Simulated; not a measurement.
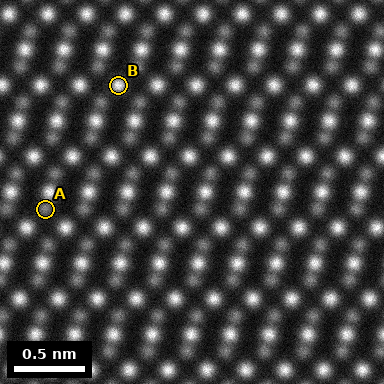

iDPC-like image of CuO (Cc, No. 9) along [110]. Simulated as the projected potential of neutral atoms (B = 0.8 Å²) blurred by a 0.58 Å probe, the thin-sample limit of integrated differential phase contrast. The display is stretched by a gamma of 0.8; percentages refer to the linear signal. Shot noise was added. Structure: the geometry given to an electronic-structure calculation, possibly off equilibrium.

```cif
data_structure
_symmetry_space_group_name_H-M 'Cc'
_symmetry_Int_Tables_number 9
_cell_length_a 4.6927
_cell_length_b 3.4283
_cell_length_c 5.1370
_cell_angle_alpha 90.000
_cell_angle_beta 99.546
_cell_angle_gamma 90.000
_cell_volume 81.50
loop_
_atom_site_label
_atom_site_type_symbol
_atom_site_symmetry_multiplicity
_atom_site_Wyckoff_symbol
_atom_site_fract_x
_atom_site_fract_y
_atom_site_fract_z
_atom_site_occupancy
Cu1 Cu 4 a 0.25000 0.24670 0.00000 1
O1 O 4 a 0.48960 0.91770 0.26020 1
```

### Name the elements in each circled column.

A: O (1 O per 2.91 Å along the beam; about 40 % of the brightest peak). B: Cu (1 Cu per 2.91 Å along the beam; the brightest kind). Brightness is counted from the darkest point of the image.

Time and hardware: the calculation behind this (4 atoms in its input) took 3 s of wall time on 2 threads of Arm Neoverse V2, with a peak memory of 0.32 GiB. Launch command: `dft run input.yaml --threads 2 --pin off --max-ram 5120MiB --backend cpu --events-out ev --progress --plain --runs-dir out`. The host was shared with other jobs. The program was a development build.
